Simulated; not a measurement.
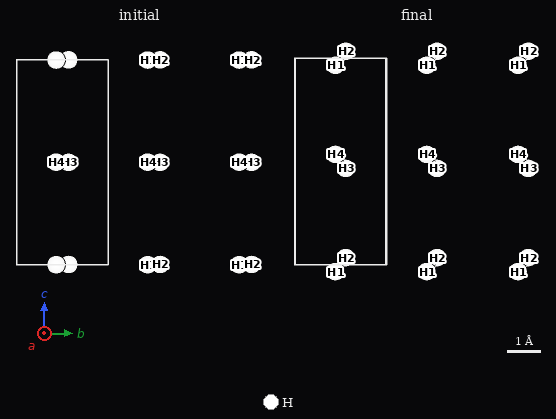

The structure of solid H (set up in Cmcm) before (left) and after (right) a relaxation, at one scale.

The picture is a ball-and-stick view of the cell of the calculation, repeated 1 × 3 × 1 with one cell outlined, seen along the a axis.

Level of theory: DFT PBE+D3(BJ), scalar-relativistic, plane waves, PAW.

Input file:
```yaml
crystal:
  lattice:
    - [1.64853186, -2.73168823, 0.0]
    - [1.64853186, 2.73168823, 0.0]
    - [0.0, 0.0, 6.31376862]
  atoms:
    - { symbol: H, position: [0.5678085, 0.4321915, 0.99951495] }
    - { symbol: H, position: [0.4321915, 0.5678085, 0.00048505] }
    - { symbol: H, position: [0.4321915, 0.5678085, 0.49951495] }
    - { symbol: H, position: [0.5678085, 0.4321915, 0.50048505] }
basis:
  ecutwfc: 420
kpoints:
  mp_grid: { grid: [8, 8, 4] }
hamiltonian:
  xc: pbe
  dispersion: d3bj
scf:
  occupations: { method: gaussian, width: 0.02 }
output:
  forces: true
  stress: true
  eigenvalues: true
relax:
  adjacent_minimum: "off"
  f_tol: 0.02
  max_steps: 70
  cell: { stress_tol: 0.03 }
```

Launched with:
```bash
dft run input.yaml --threads 2 --pin off --max-ram 5120MiB --backend cpu --events-out ev --progress --plain --runs-dir out
```

Summarise the run.

The largest moves relative to the cell, 0.22 Å, are those of H1, H2, H3 and H4. H3 goes along [1 −1 −3]. Cell: a = b 3.191 → 3.175 Å (−0.5 %), c 6.314 → 6.364 Å (+0.8 %), γ 117.8° → 117.1°. Volume +0.4 %. Among the contacts that change: H1–H2 0.741 → 0.751 Å. The space group stays Cmcm (No. 63). Over 21 accepted moves (29 points after the start) the energy falls by 2.0 meV per atom. The largest force component goes from 0.33 to 0.0076 eV/Å. The pressure goes from 0.48 to −0.01 GPa. The line search rejected the trial steps at points 7, 10, 12, 16, 19, 23, 25 of the run, counted from 0. At 1 point the geometry stayed and the basis and grid were re-selected for the new cell (energy shift of 0.1 meV per atom at most each time).

Timing: the PBE+D3(BJ) cell relaxation behind this (4 atoms in its input) took 19 s of wall time on 2 threads of Arm Neoverse V2, with a peak memory of 0.3 GiB. The host was shared with other jobs. The program was a development build.
